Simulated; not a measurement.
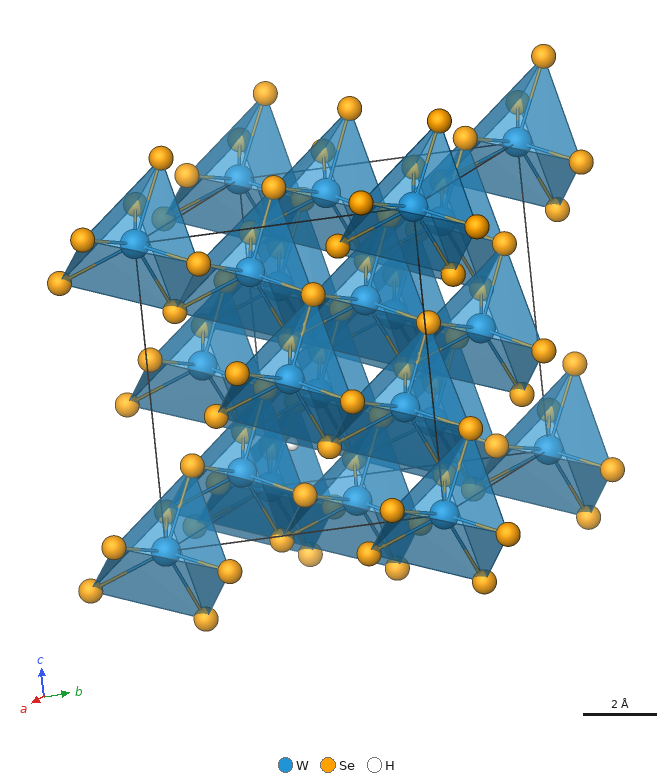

*The structure as given in the input (polyhedral view of the cell of the calculation, seen slightly off an axis; polyhedra are completed across the faces of the cell). An atom can appear more than once, as a periodic image.*

## Run report: W12HSe24, geometry relaxation (part 1 of 5)

System: W12HSe24 (defect cell, 37 atoms in the cell).
Method: DFT PBE+D3(BJ), scalar-relativistic, plane waves, PAW, spin-polarised.

The structure derives from a Materials Project entry. It belongs to a series of runs on one base structure; here: H interstitial, charge +0, atoms relaxed at the host's cell.

The program's output
```
Engine: dft, x86_64-unknown-linux-gnu
Pseudopotentials: kind: paw
Pseudopotential: W, paw, valence charge 14, recommended cutoff 420 eV (normal), W.paw
Pseudopotential: Se, paw, valence charge 16, recommended cutoff 420 eV (normal), Se.paw
Pseudopotential: H, paw, valence charge 1, recommended cutoff 420 eV (normal), H.paw
Functional definition: PBE
  parameter kappa = 0.804
  parameter beta = 0.06672455060314922
  exchange = pbe_x(kappa = kappa, mu = beta*pi^2/3)
  correlation = pbe_c(beta = beta)
Crystal: 37 atoms, lattice volume = 782.791 Å³
Basis set: ecut = 420 eV, 15245 PW (Γ), exchange–correlation on 144×144×144 points (8 copies of the dense FFT grid, shifted against one another)
Bands: 333, of which v1, the nominal top of the filled ones, is band 277 counted from 1 (276 counted from 0)
Symmetry: 1 space group operations
Space group: P1 (ITA 1), of the structure as read, at distance tolerance 9.2e-5 Å
Magnetic group: BNS 1.1 (UNI 1), of the structure as read, at distance tolerance 9.2e-5 Å
k-points: 4 of 8 (time reversal used)
Non-local potential: W, projectors of the file, l = 0: 3, l = 1: 2, l = 2: 2, l = 3: 1
Non-local potential: Se, projectors of the file, l = 0: 2, l = 1: 2, l = 2: 3, l = 3: 1
Non-local potential: H, projectors of the file, l = 0: 2, l = 1: 1
PAW form: soft (Blöchl's): semilocal exchange-correlation on the pseudo side does not see the compensation charge
PAW one-centre angular grid: W, 590 points (default); XC on 64 Gauss nodes
PAW one-centre angular grid: Se, 590 points (default); XC on 64 Gauss nodes
PAW one-centre angular grid: H, 110 points (default); XC on 64 Gauss nodes
Starting moments: Σ|m| = 1.001 μB on 7 of 37 sites
Initial wavefunctions: pseudopotential atomic-orbital guess
Functional: x = pbe(κ = 0.804, μ = 0.2195149727645171), c = pbe(β = 0.06672455060314922)
iter 1 solved again at ethr=2.62e-3 eV; its pass at ethr=3.10e-3 eV (dr2=1.45e1 eV) is discarded
SCF iter   1: F=—  HF=-255924.967916 eV  |F-HF|=—  |Δ(HF+E_count)|=         —  Δρ=1.65e-2 (↑1.65e-2 ↓1.59e-2)  dr2=1.46e1  dr2_m=8.75e-2  M=1.000 μB ∫|m|=1.039 μB  β_m=0.30  ethr=2.62e-3  ⟨swp⟩=1.8  Hψ=12262  notcnv=0
Mixer restart at iter 1: flushing history
preconditioner: auto → Resta (q_TF=auto, 2.575 Å⁻¹)  ε∞=5.9  [insulator: Δε(μ)=0.161 eV  Ē_g=8.834 eV  σ=0.010 eV  W_gap=1.00  n_scr=214 (ndim 8)  ℏωp=19.6 eV  f_vac=0.100  D(μ)=0.00/eV (n_scr^D=0)  ε∞_Penn≈5.9]
spin=Collinear: Resta preconditioning applied to the charge; magnetization (m = ρ↑ − ρ↓) channel mixes plain (no charge-response kernel on spin).
SCF iter   2: F=—  HF=-255923.960407 eV  |F-HF|=—  |Δ(HF+E_count)|=    1.01e0  Δρ=1.25e-2 (↑1.25e-2 ↓1.21e-2)  dr2=7.52e0  dr2_m=6.39e-2  M=1.000 μB ∫|m|=1.036 μB  β_m=0.65  ethr=2.62e-3  ⟨swp⟩=2.0  Hψ=3116  notcnv=0
SCF iter   3: F=—  HF=-255924.197312 eV  |F-HF|=—  |Δ(HF+E_count)|=   2.37e-1  Δρ=3.20e-3 (↑2.95e-3 ↓3.20e-3)  dr2=7.36e-1  dr2_m=5.24e-3  M=1.000 μB ∫|m|=1.063 μB  β_m=0.68  ethr=1.36e-3  ⟨swp⟩=3.0  Hψ=4013  notcnv=0  defer=150
SCF iter   4: F=—  HF=-255924.230986 eV  |F-HF|=—  |Δ(HF+E_count)|=   3.37e-2  Δρ=2.11e-3 (↑1.88e-3 ↓2.11e-3)  dr2=3.26e-1  dr2_m=1.89e-3  M=1.000 μB ∫|m|=1.070 μB  β_m=0.72  ethr=1.33e-4  ⟨swp⟩=2.2  Hψ=3275  notcnv=0  defer=396
SCF iter   5: F=—  HF=-255924.219856 eV  |F-HF|=—  |Δ(HF+E_count)|=   1.11e-2  Δρ=8.12e-4 (↑7.74e-4 ↓8.12e-4)  dr2=3.37e-2  dr2_m=6.73e-4  M=1.000 μB ∫|m|=1.078 μB  β_m=0.69  ethr=5.89e-5  ⟨swp⟩=2.0  Hψ=2974  notcnv=0  defer=396
SCF iter   6: F=—  HF=-255924.223349 eV  |F-HF|=—  |Δ(HF+E_count)|=         —  Δρ=3.45e-4 (↑3.45e-4 ↓3.19e-4)  dr2=7.16e-3  dr2_m=1.28e-4  M=1.000 μB ∫|m|=1.085 μB  β_m=0.69  ethr=6.10e-6  ⟨swp⟩=2.5  Hψ=4824  notcnv=0  defer=396
Mixer restart at iter 6: flushing history
SCF iter   7: F=—  HF=-255924.227725 eV  |F-HF|=—  |Δ(HF+E_count)|=   4.38e-3  Δρ=2.31e-4 (↑2.31e-4 ↓2.16e-4)  dr2=3.54e-3  dr2_m=3.86e-5  M=1.000 μB ∫|m|=1.086 μB  β_m=0.85  ethr=1.29e-6  ⟨swp⟩=2.0  Hψ=3395  notcnv=0  defer=396
SCF iter   8: F=—  HF=-255924.230063 eV  |F-HF|=—  |Δ(HF+E_count)|=   2.34e-3  Δρ=1.99e-4 (↑1.99e-4 ↓1.98e-4)  dr2=3.98e-3  dr2_m=8.95e-6  M=1.000 μB ∫|m|=1.087 μB  β_m=0.82  ethr=6.40e-7  ⟨swp⟩=2.0  Hψ=3395  notcnv=0  defer=396
SCF iter   9: F=—  HF=-255924.230991 eV  |F-HF|=—  |Δ(HF+E_count)|=   9.28e-4  Δρ=3.98e-5 (↑3.95e-5 ↓3.98e-5)  dr2=1.50e-4  dr2_m=1.37e-8  M=1.000 μB ∫|m|=1.088 μB  β_m=0.74  ethr=6.40e-7  ⟨swp⟩=2.0  Hψ=3391  notcnv=0  defer=396
SCF iter  10: F=—  HF=-255924.231073 eV  |F-HF|=—  |Δ(HF+E_count)|=   8.21e-5  Δρ=2.60e-5 (↑2.60e-5 ↓2.38e-5)  dr2=3.97e-5  dr2_m=2.76e-7  M=1.000 μB ∫|m|=1.088 μB  β_m=0.87  ethr=2.70e-8  ⟨swp⟩=2.0  Hψ=4780  notcnv=0  defer=396
SCF iter  11: F=—  HF=-255924.231101 eV  |F-HF|=—  |Δ(HF+E_count)|=   2.81e-5  Δρ=1.31e-5 (↑1.31e-5 ↓1.27e-5)  dr2=1.56e-5  dr2_m=3.39e-8  M=1.000 μB ∫|m|=1.088 μB  β_m=0.77  ethr=7.17e-9  ⟨swp⟩=2.0  Hψ=4692  notcnv=0  defer=396
SCF iter  12: F=-255924.231097 eV  HF=-255924.231104 eV  |F-HF|=6.88e-6  |Δ(HF+E_count)|=   2.99e-6  Δρ=1.05e-5 (↑1.05e-5 ↓1.03e-5)  dr2=8.04e-6  dr2_m=8.50e-9  M=1.000 μB ∫|m|=1.087 μB  ethr=2.83e-9  ⟨swp⟩=14.8  Hψ=23294  notcnv=0
SCF 1 converged in 12 iterations: F = -255924.231097 eV  dr2 = 8.04e-6
  greatest PAW one-centre occupation: 1.000 electrons in one spin orbital (limit 2), on the Se atom at site 17 (counted from 0), in its partial waves of l = 2
relax step   1: F+E_penalty+E_count = -255924.23109739 eV  Δ(F+E_penalty+E_count) = +0.000e0 eV  max|allowed force component| = 1.092e0 eV/Å  Δτ_max = 0.0000 Å  (12 SCF iters, dr2 threshold 1.56e-5 eV, accepted)
Initial density: handed on by an earlier stage of this run
Starting moments: Σ|m| = 1.001 μB on 7 of 37 sites; this step starts from the density that it was given
Initial wavefunctions: those handed on with the density
iter 1 solved again at ethr=4.28e-5 eV; its pass at ethr=3.10e-3 eV (dr2=2.36e-1 eV) is discarded
SCF iter   1: F=—  HF=-255924.293860 eV  |F-HF|=—  |Δ(HF+E_count)|=         —  Δρ=3.08e-3 (↑3.08e-3 ↓3.05e-3)  dr2=2.40e-1  dr2_m=2.92e-2  M=1.000 μB ∫|m|=1.095 μB  β_m=0.30  ethr=4.28e-5  ⟨swp⟩=1.9  Hψ=7732  notcnv=0  defer=396
preconditioner: auto → Resta (q_TF=auto, 2.575 Å⁻¹)  ε∞=6.1  [insulator: Δε(μ)=0.747 eV  Ē_g=8.699 eV  σ=0.010 eV  W_gap=1.00  n_scr=214 (ndim 8)  ℏωp=19.6 eV  f_vac=0.124  D(μ)=0.00/eV (n_scr^D=0)  ε∞_Penn≈6.1]
spin=Collinear: Resta preconditioning applied to the charge; magnetization (m = ρ↑ − ρ↓) channel mixes plain (no charge-response kernel on spin).
SCF iter   2: F=—  HF=-255924.290358 eV  |F-HF|=—  |Δ(HF+E_count)|=   3.50e-3  Δρ=2.08e-3 (↑2.08e-3 ↓2.03e-3)  dr2=4.92e-2  dr2_m=1.50e-2  M=1.000 μB ∫|m|=1.092 μB  β_m=0.43  ethr=4.28e-5  ⟨swp⟩=2.5  Hψ=2803  notcnv=0  defer=396
SCF iter   3: F=—  HF=-255924.313088 eV  |F-HF|=—  |Δ(HF+E_count)|=   2.27e-2  Δρ=1.07e-3 (↑1.07e-3 ↓1.04e-3)  dr2=1.52e-2  dr2_m=3.59e-3  M=1.000 μB ∫|m|=1.089 μB  β_m=0.61  ethr=8.90e-6  ⟨swp⟩=2.5  Hψ=3420  notcnv=0  defer=396
SCF iter   4: F=—  HF=-255924.324755 eV  |F-HF|=—  |Δ(HF+E_count)|=   1.17e-2  Δρ=1.51e-4 (↑1.51e-4 ↓1.47e-4)  dr2=1.01e-3  dr2_m=1.89e-5  M=1.000 μB ∫|m|=1.088 μB  β_m=0.79  ethr=2.75e-6  ⟨swp⟩=2.9  Hψ=3747  notcnv=0  defer=396
SCF iter   5: F=—  HF=-255924.324938 eV  |F-HF|=—  |Δ(HF+E_count)|=   1.82e-4  Δρ=8.60e-5 (↑8.43e-5 ↓8.60e-5)  dr2=6.03e-4  dr2_m=2.06e-6  M=1.000 μB ∫|m|=1.088 μB  β_m=0.72  ethr=1.83e-7  ⟨swp⟩=2.0  Hψ=3521  notcnv=0  defer=396
SCF iter   6: F=—  HF=-255924.324929 eV  |F-HF|=—  |Δ(HF+E_count)|=   8.21e-6  Δρ=4.31e-5 (↑4.31e-5 ↓4.31e-5)  dr2=1.21e-4  dr2_m=4.75e-7  M=1.000 μB ∫|m|=1.088 μB  β_m=0.68  ethr=1.09e-7  ⟨swp⟩=2.0  Hψ=3236  notcnv=0  defer=396
SCF iter   7: F=-255924.324909 eV  HF=-255924.324927 eV  |F-HF|=1.73e-5  |Δ(HF+E_count)|=   2.53e-6  Δρ=2.41e-5 (↑2.34e-5 ↓2.41e-5)  dr2=3.32e-5  dr2_m=2.05e-7  M=1.000 μB ∫|m|=1.088 μB  ethr=1.35e-8  ⟨swp⟩=15.6  Hψ=25701  notcnv=0
SCF 2 converged in 7 iterations: F = -255924.324909 eV  dr2 = 3.32e-5
[... from here on the iterations of each SCF are left out, up to the last one ...]
relax step   2: F+E_penalty+E_count = -255924.32490948 eV  Δ(F+E_penalty+E_count) = -9.381e-2 eV  max|allowed force component| = 8.380e-1 eV/Å  Δτ_max = 0.1981 Å  (7 SCF iters, dr2 threshold 7.46e-5 eV, accepted)
[... from here on the SCF iterations and repeated set-up lines of each step are left out, up to the last step ...]
SCF 3 converged in 7 iterations: F = -255924.503274 eV  dr2 = 1.63e-5
relax step   3: F+E_penalty+E_count = -255924.50327377 eV  Δ(F+E_penalty+E_count) = -1.784e-1 eV  max|allowed force component| = 6.535e-2 eV/Å  Δτ_max = 0.2000 Å  (7 SCF iters, dr2 threshold 4.39e-5 eV, accepted)
SCF 4 converged in 11 iterations: F = -255924.520492 eV  dr2 = 2.70e-8
relax step   4: F+E_penalty+E_count = -255924.52049162 eV  Δ(F+E_penalty+E_count) = -1.722e-2 eV  max|allowed force component| = 1.002e-1 eV/Å  Δτ_max = 0.1956 Å  (11 SCF iters, accepted)
SCF 5 converged in 9 iterations: F = -255924.544113 eV  dr2 = 4.20e-7
relax step   5: F+E_penalty+E_count = -255924.54411300 eV  Δ(F+E_penalty+E_count) = -2.362e-2 eV  max|allowed force component| = 1.279e-1 eV/Å  Δτ_max = 0.1952 Å  (9 SCF iters, dr2 threshold 6.28e-7 eV, accepted)
SCF 6 converged in 8 iterations: F = -255924.572083 eV  dr2 = 2.05e-6
relax step   6: F+E_penalty+E_count = -255924.57208284 eV  Δ(F+E_penalty+E_count) = -2.797e-2 eV  max|allowed force component| = 1.396e-1 eV/Å  Δτ_max = 0.1950 Å  (8 SCF iters, dr2 threshold 1.64e-5 eV, accepted)
SCF 7 converged in 7 iterations: F = -255924.600532 eV  dr2 = 2.69e-6
relax step   7: F+E_penalty+E_count = -255924.60053169 eV  Δ(F+E_penalty+E_count) = -2.845e-2 eV  max|allowed force component| = 1.298e-1 eV/Å  Δτ_max = 0.1950 Å  (7 SCF iters, dr2 threshold 1.95e-5 eV, accepted)
SCF 8 converged in 8 iterations: F = -255924.626006 eV  dr2 = 8.16e-7
relax step   8: F+E_penalty+E_count = -255924.62600635 eV  Δ(F+E_penalty+E_count) = -2.547e-2 eV  max|allowed force component| = 1.002e-1 eV/Å  Δτ_max = 0.1950 Å  (8 SCF iters, dr2 threshold 1.46e-5 eV, accepted)
SCF 9 converged in 8 iterations: F = -255924.642152 eV  dr2 = 1.11e-6
relax step   9: F+E_penalty+E_count = -255924.64215187 eV  Δ(F+E_penalty+E_count) = -1.615e-2 eV  max|allowed force component| = 4.969e-2 eV/Å  Δτ_max = 0.1937 Å  (8 SCF iters, dr2 threshold 5.98e-6 eV, accepted)
SCF 10 converged in 10 iterations: F = -255924.654663 eV  dr2 = 3.48e-8
relax step  10: F+E_penalty+E_count = -255924.65466280 eV  Δ(F+E_penalty+E_count) = -1.251e-2 eV  max|allowed force component| = 1.099e-1 eV/Å  Δτ_max = 0.1708 Å  (10 SCF iters, accepted)
SCF 11 converged in 9 iterations: F = -255924.674589 eV  dr2 = 5.13e-8
relax step  11: F+E_penalty+E_count = -255924.67458949 eV  Δ(F+E_penalty+E_count) = -1.993e-2 eV  max|allowed force component| = 1.606e-1 eV/Å  Δτ_max = 0.1933 Å  (9 SCF iters, dr2 threshold 2.97e-6 eV, accepted)
SCF 12 converged in 7 iterations: F = -255924.696032 eV  dr2 = 1.60e-6
relax step  12: F+E_penalty+E_count = -255924.69603168 eV  Δ(F+E_penalty+E_count) = -2.144e-2 eV  max|allowed force component| = 2.338e-1 eV/Å  Δτ_max = 0.1953 Å  (7 SCF iters, dr2 threshold 2.58e-5 eV, accepted)
SCF 13 converged in 7 iterations: F = -255924.732043 eV  dr2 = 7.17e-6
relax step  13: F+E_penalty+E_count = -255924.73204289 eV  Δ(F+E_penalty+E_count) = -3.601e-2 eV  max|allowed force component| = 1.903e-1 eV/Å  Δτ_max = 0.1953 Å  (7 SCF iters, dr2 threshold 5.47e-5 eV, accepted)
SCF 14 converged in 8 iterations: F = -255924.613511 eV  dr2 = 8.40e-6
relax step  14: F+E_penalty+E_count = -255924.61351119 eV  Δ(F+E_penalty+E_count) = +1.185e-1 eV  max|allowed force component| = 1.367e0 eV/Å  Δτ_max = 0.1946 Å  (8 SCF iters, dr2 threshold 2.40e-5 eV, rejected (line search))
SCF 15 converged in 13 iterations: F = -255924.745067 eV  dr2 = 6.33e-8
relax step  15: F+E_penalty+E_count = -255924.74506704 eV  Δ(F+E_penalty+E_count) = -1.302e-2 eV  max|allowed force component| = 1.760e-1 eV/Å  Δτ_max = 0.0761 Å  (13 SCF iters, accepted)
SCF 16 converged in 5 iterations: F = -255924.749948 eV  dr2 = 8.46e-6
relax step  16: F+E_penalty+E_count = -255924.74994819 eV  Δ(F+E_penalty+E_count) = -4.881e-3 eV  max|allowed force component| = 4.838e-2 eV/Å  Δτ_max = 0.0513 Å  (5 SCF iters, dr2 threshold 2.05e-5 eV, accepted)
SCF iter   1: F=—  HF=-255924.750820 eV  |F-HF|=—  |Δ(HF+E_count)|=         —  Δρ=1.85e-4 (↑1.85e-4 ↓1.55e-4)  dr2=5.70e-4  dr2_m=3.93e-5  M=1.000 μB ∫|m|=1.201 μB  β_m=0.65  ethr=9.83e-7  ⟨swp⟩=3.0  Hψ=5980  notcnv=0  defer=396
preconditioner: auto → Resta (q_TF=auto, 2.575 Å⁻¹)  ε∞=6.0  [insulator: Δε(μ)=0.232 eV  Ē_g=8.722 eV  σ=0.010 eV  W_gap=1.00  n_scr=214 (ndim 8)  ℏωp=19.6 eV  f_vac=0.126  D(μ)=0.00/eV (n_scr^D=0)  ε∞_Penn≈6.0]
spin=Collinear: Resta preconditioning applied to the charge; magnetization (m = ρ↑ − ρ↓) channel mixes plain (no charge-response kernel on spin).
SCF iter   2: F=—  HF=-255924.750685 eV  |F-HF|=—  |Δ(HF+E_count)|=   1.35e-4  Δρ=8.57e-5 (↑8.57e-5 ↓7.06e-5)  dr2=1.90e-4  dr2_m=6.49e-6  M=1.000 μB ∫|m|=1.200 μB  β_m=0.60  ethr=1.03e-7  ⟨swp⟩=2.0  Hψ=3844  notcnv=0  defer=396
SCF iter   3: F=—  HF=-255924.750689 eV  |F-HF|=—  |Δ(HF+E_count)|=   4.38e-6  Δρ=4.77e-5 (↑4.77e-5 ↓4.10e-5)  dr2=8.14e-5  dr2_m=1.69e-6  M=1.000 μB ∫|m|=1.200 μB  β_m=0.65  ethr=3.44e-8  ⟨swp⟩=2.0  Hψ=3386  notcnv=0  defer=396
SCF iter   4: F=—  HF=-255924.750688 eV  |F-HF|=—  |Δ(HF+E_count)|=   1.06e-6  Δρ=7.60e-6 (↑7.60e-6 ↓7.28e-6)  dr2=2.71e-6  dr2_m=3.35e-8  M=1.000 μB ∫|m|=1.200 μB  β_m=0.82  ethr=1.47e-8  ⟨swp⟩=2.0  Hψ=3530  notcnv=0  defer=396
SCF iter   5: F=—  HF=-255924.750688 eV  |F-HF|=—  |Δ(HF+E_count)|=   1.30e-7  Δρ=3.46e-6 (↑3.46e-6 ↓3.32e-6)  dr2=8.74e-7  dr2_m=2.75e-9  M=1.000 μB ∫|m|=1.200 μB  β_m=0.72  ethr=4.91e-10  ⟨swp⟩=2.0  Hψ=4780  notcnv=0  defer=396
SCF iter   6: F=—  HF=-255924.750688 eV  |F-HF|=—  |Δ(HF+E_count)|=   3.21e-8  Δρ=1.57e-6 (↑1.53e-6 ↓1.57e-6)  dr2=1.33e-7  dr2_m=9.60e-10  M=1.000 μB ∫|m|=1.200 μB  β_m=0.81  ethr=1.58e-10  ⟨swp⟩=2.0  Hψ=4572  notcnv=0  defer=396
SCF iter   7: F=—  HF=-255924.750688 eV  |F-HF|=—  |Δ(HF+E_count)|=   1.01e-7  Δρ=1.20e-6 (↑1.20e-6 ↓1.12e-6)  dr2=1.04e-7  dr2_m=1.68e-10  M=1.000 μB ∫|m|=1.200 μB  β_m=0.73  ethr=2.41e-11  ⟨swp⟩=2.0  Hψ=4360  notcnv=0  defer=396
SCF iter   8: F=-255924.750688 eV  HF=-255924.750688 eV  |F-HF|=1.31e-9  |Δ(HF+E_count)|=   5.36e-9  Δρ=3.70e-7 (↑3.70e-7 ↓3.47e-7)  dr2=9.63e-9  dr2_m=5.28e-11  M=1.000 μB ∫|m|=1.200 μB  ethr=1.81e-11  ⟨swp⟩=13.1  Hψ=18121  notcnv=0
SCF 17 converged in 8 iterations: F = -255924.750688 eV  dr2 = 9.63e-9
relax step  17: F+E_penalty+E_count = -255924.75068840 eV  Δ(F+E_penalty+E_count) = -7.402e-4 eV  max|allowed force component| = 2.089e-2 eV/Å  Δτ_max = 0.0183 Å  (8 SCF iters, accepted)
```

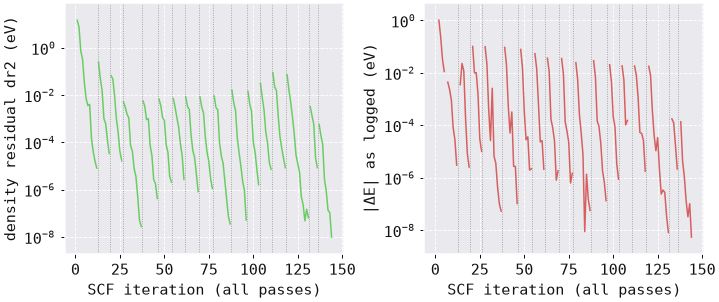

*Convergence of the self-consistent field: density residual dr2 and size of the energy change against the SCF iteration. The dotted lines part the SCF passes of the relaxation: geometry steps, rejected trials and re-solves on a re-selected basis.*

The 17 passes take 5 to 13 iterations each, 144 in all.

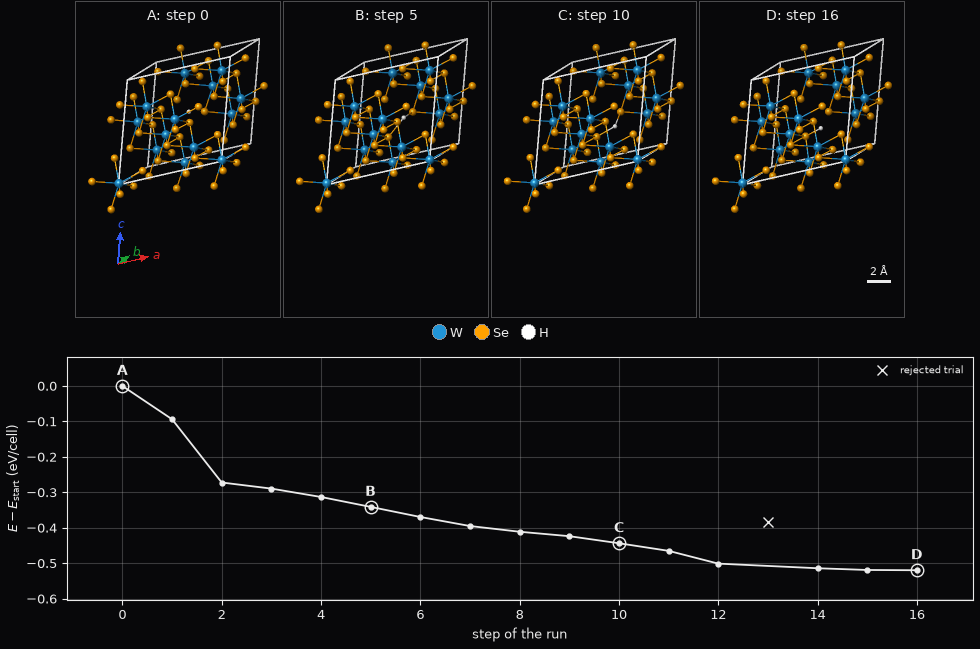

*Frames of the relaxation (ball-and-stick view of the cell of the calculation (origin shifted), with bonded neighbours outside it, seen slightly off an axis) above the curves, on which the letters mark them (the first geometry is step 0 here and step 1 in the log).*

The PBE+D3(BJ) relaxation behind this (37 atoms in its input) took 16 min (wall time) on 4 threads of AMD EPYC 9R45 (Zen 5), with a peak memory of 5.4 GiB. Command: `dft run input.yaml --threads 4 --pin off --max-ram 10240MiB --backend cpu --events-out ev --progress --plain --runs-dir out`. The machine was shared with other jobs. The program was a development build.
